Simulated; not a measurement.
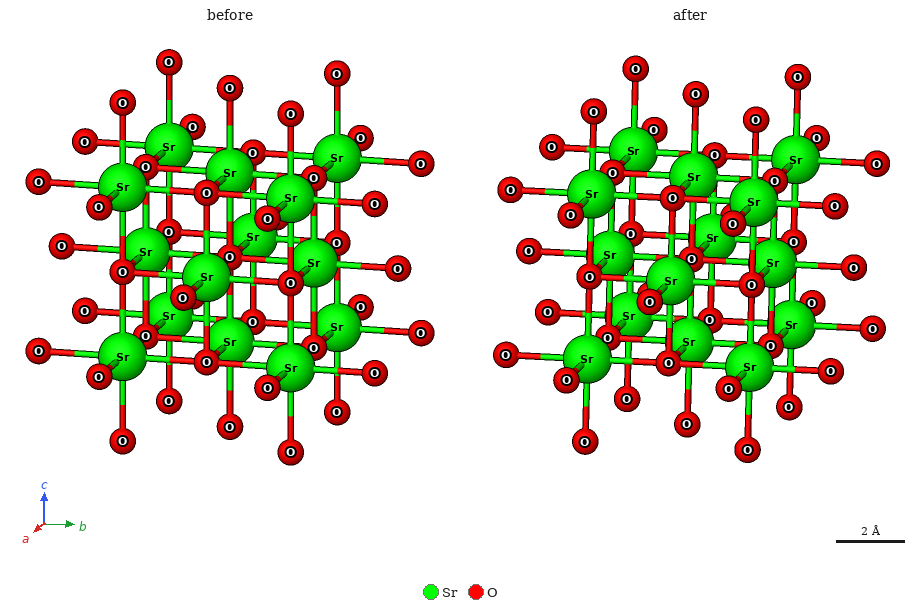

Left: a symmetric starting cell of SrO. Right: the same structure after one change, at the same scale. A ball-and-stick model of the conventional cell (4 times the calculation's cell), seen slightly off an axis. Lengths and directions refer to the drawn axes.

Computed with DFT PBE, scalar-relativistic, plane waves, PAW. Set-up: plane-wave cutoff 420 eV; k-point mesh 8 × 8 × 8; occupations gaussian; smearing width 0.02 eV; no spin polarisation.

### Which change leads from the left to the right?

The cell is strained by −6.9 % along [1 −1 1] and −0.9 % across it (volume −8.5 %), the atoms keeping their fractional coordinates. No relaxation follows. The starting cell wasn't computed here and needn't be at equilibrium, so the pressure needn't be due to the change alone.

### And its effect?

Near-neighbour distances before and after: O–Sr 2.570 → 2.497 Å. The space group (tolerance 0.01 Å) goes from Fm-3m (No. 225) to R-3m (No. 166). The pressure is 13.2 GPa (not all of it need come from the change, since the unchanged cell can be under pressure at this level too). The principal stresses (compression positive) are 16.9 GPa along [1 −1 1] and 11.3 GPa across it. All forces vanish by symmetry.

Cost: the PBE single point behind this (2 atoms in its input) took 2.3 s on one thread (processor not recorded). The program was a development build.
